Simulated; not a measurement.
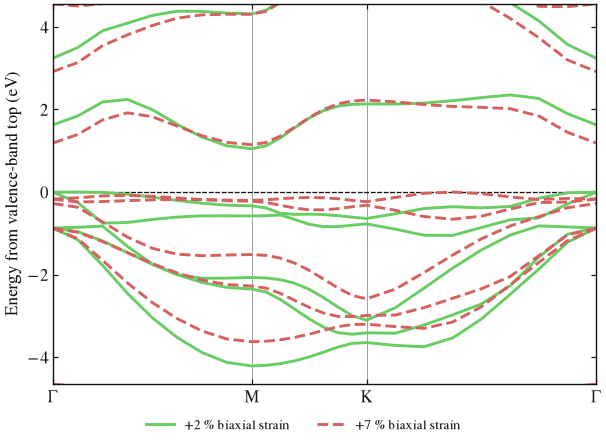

Band structures of SnSeS (slab), 3 atoms in the cell, in two conditions, on a common k axis. Each is counted from its own valence-band top. Computed with an electronic-structure code: DFT PBE+D3(BJ), scalar-relativistic, plane waves, PAW, no spin polarisation.

What does the change do to the gap?

Answer. With +2 % biaxial strain the gap along the path is 1.05 eV, indirect; with +7 % biaxial strain the gap along the path is 1.14 eV, indirect. The change is 0.10 eV from the first to the second.

The top valence band spans 0.6 eV in the first set and 0.2 eV in the second.

Of two timed runs behind this (PBE+D3(BJ) relaxation), the shorter took 50 s of wall time and the longer 62 s, on one thread of Intel Xeon 6975P-C (Granite Rapids). Shared hosts; development build.
